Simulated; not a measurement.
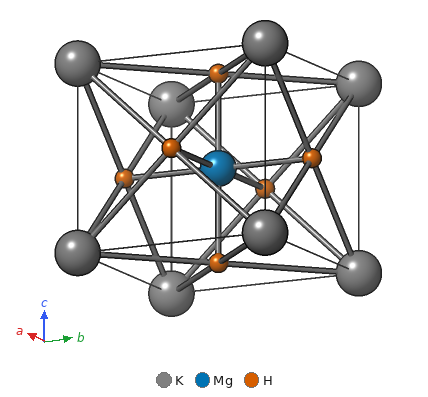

Shown here is a ball-and-stick view of the crystal, taken from a general direction. The conventional unit cell is outlined; an atom on or near a face, edge or corner is repeated at each equivalent position.

KMgH₃, space group P4/mmm (No. 123), a = 4.35 Å, b = 4.35 Å, c = 4.03 Å, α = 90.00°, β = 90.00°, γ = 90.00°.

Calculation details: DFT LDA, scalar-relativistic, plane waves, PAW; a 420 eV plane-wave basis, Brillouin-zone sampling on an 8×8×8 mesh, Gaussian smearing of 0.05 eV, no spin polarisation.

### What does the calculation say: metal or gapped?

A semiconductor at this level, with a gap of 1.63 eV on the k-mesh (the true edges may lie between mesh points, so the gap can be somewhat smaller).

### What is the computed pressure?

The computed pressure is -6.1 GPa (stretched: it would shrink). The stress isn't hydrostatic: its largest component is 6.8 GPa in size.

The model was built from a structure as deposited in the Crystallography Open Database. The cell was then strained or its atoms displaced on purpose. It was run through an electronic-structure code as a DFT input.

At this level of theory the run's own cell isn't at rest (stretched, at -6 GPa), so its distances can differ from those at equilibrium, the more so the softer the solid.

Run time: the LDA single point behind this (5 atoms in its input) took 5.5 s of wall time on one thread of Arm Neoverse V2, with a peak memory of 0.35 GiB. Launch command: `dft run input.yaml --threads 1 --pin off --max-ram 2560MiB --backend cpu --events-out ev --progress --plain --runs-dir out`. The host was shared with other jobs. The program was a development build.
